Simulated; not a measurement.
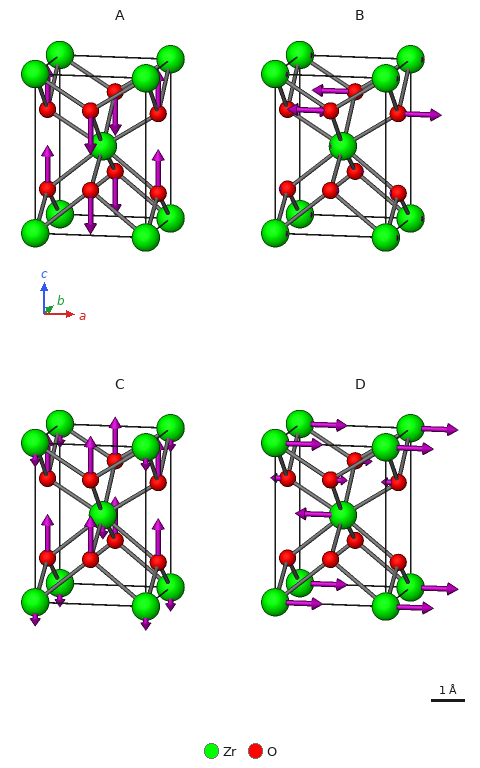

Four optical modes of a crystal of ZrO$_{2}$ relaxed at 15 GPa at the zone centre, in no order (one member of each degenerate set). The purple arrows give the relative displacements of the atoms. Style: ball-and-stick. Shown: the cell of the calculation, slightly off an axis.

Method: DFT PBEsol, scalar-relativistic, plane waves, PAW. Settings: plane-wave cutoff 420 eV; k-point mesh 6 × 6 × 6; occupations fixed; target pressure 15 GPa; no spin polarisation.

Frequencies are those without the non-analytic (LO–TO) term.

> Rank the modes by frequency, softest first.

D (157 cm⁻¹), A (226 cm⁻¹), C (347 cm⁻¹), B (670 cm⁻¹). D, E_g: All motion is along a; atoms of one kind move against one another, with no net shift of any sublattice; the kinetic energy is shared as Zr 99 %, O 1 %. A, A₁g: The Zr atoms stay at rest; all motion is along c; atoms of one kind move against one another, with no net shift of their sublattice. C, A₂u: The O sublattice moves against the Zr sublattice, along c; the kinetic energy is shared as O 74 %, Zr 26 %. B, E_g: All motion is along a; atoms of one kind move against one another, with no net shift of any sublattice; it stretches short O–Zr bonds (2.07 Å); the kinetic energy is shared as O 99 %, Zr 1 %.

The PBEsol phonon run behind this needed 68 s of wall time on one thread of AMD EPYC 9R45 (Zen 5), with a peak memory of 1.2 GiB. Launch command: `dft run input.yaml --threads 1 --pin off --max-ram 3072MiB --backend cpu --events-out ev --progress --plain --runs-dir out`. The host was shared, so the time is rough. The program was a development build.
